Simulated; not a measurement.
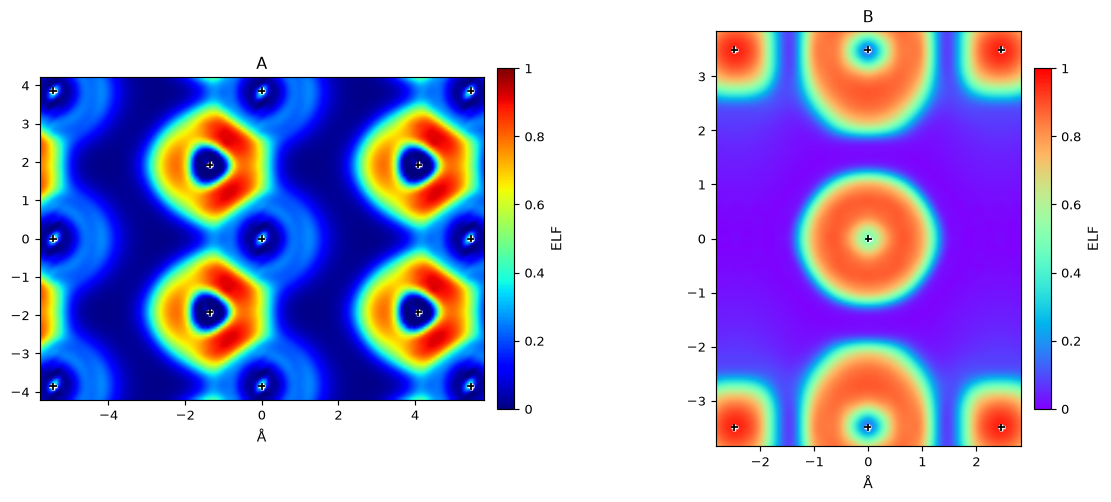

The ELF of 2 systems, each on a plane through atoms (crosses mark nuclei in the plane).

Method: DFT r2SCAN, scalar-relativistic, plane waves, PAW.

System 1: GaP, the (110) plane of the conventional cell. Space group F-43m.

```xyz
8
Lattice="5.4505 0.0000 0.0000 0.0000 0.0000 -5.4505 0.0000 5.4505 0.0000" Properties=species:S:1:pos:R:3 pbc="T T T"
Ga    2.7252    0.0000   -2.7252
Ga    0.0000    2.7252   -2.7252
Ga    0.0000    0.0000    0.0000
Ga    2.7252    2.7252    0.0000
P     4.0879    1.3626   -4.0879
P     1.3626    4.0879   -4.0879
P     1.3626    1.3626   -1.3626
P     4.0879    4.0879   -1.3626
```

System 2: KCrCl3, the (110) plane of the cell of the magnetic structure. Space group P4mm; a cell that goes back to a database of computed crystals (as listed there, or changed since), not necessarily the ambient phase; started from the database_99 prototype, which need not be the ambient phase; spin-polarised.

```
CELL_PARAMETERS angstrom
4.93866 0.00000 0.00000
0.00000 4.93866 0.00000
0.00000 0.00000 4.93767
ATOMIC_POSITIONS crystal
K 0.00000 0.00000 0.00000
Cr 0.50000 0.50000 0.49870
Cl 0.50000 0.00000 0.49865
Cl 0.50000 0.50000 0.99867
Cl 0.00000 0.50000 0.49865
```

Q: Which map belongs to which system?

A: Panel A is system 1, GaP: the plane holds Ga and P. Ga–P (2.36 Å): the ELF peaks at about 0.90 in the valence shell of P, 0.8 Å from its nucleus, and is about 0.80 at the midpoint. Panel B is system 2, KCrCl3: the plane holds K, Cr and Cl. Cr–Cl (2.47 Å): the ELF peaks at about 0.85 in the valence shell of Cl, 0.8 Å from its nucleus, and is about 0.35 at the midpoint.

Wall times: r2SCAN single point (2 atoms), 6.7 s on one thread of AMD EPYC (Zen 3); r2SCAN cell relaxation (5 atoms), 14 min on one thread of Arm Neoverse V1. Launch command: `dft run input.yaml --threads 1 --pin off --max-ram 2560MiB --backend cpu --events-out ev --progress --plain --runs-dir out`. Each time covers all that its run computed. The hosts were shared with other jobs. The program was a development build.
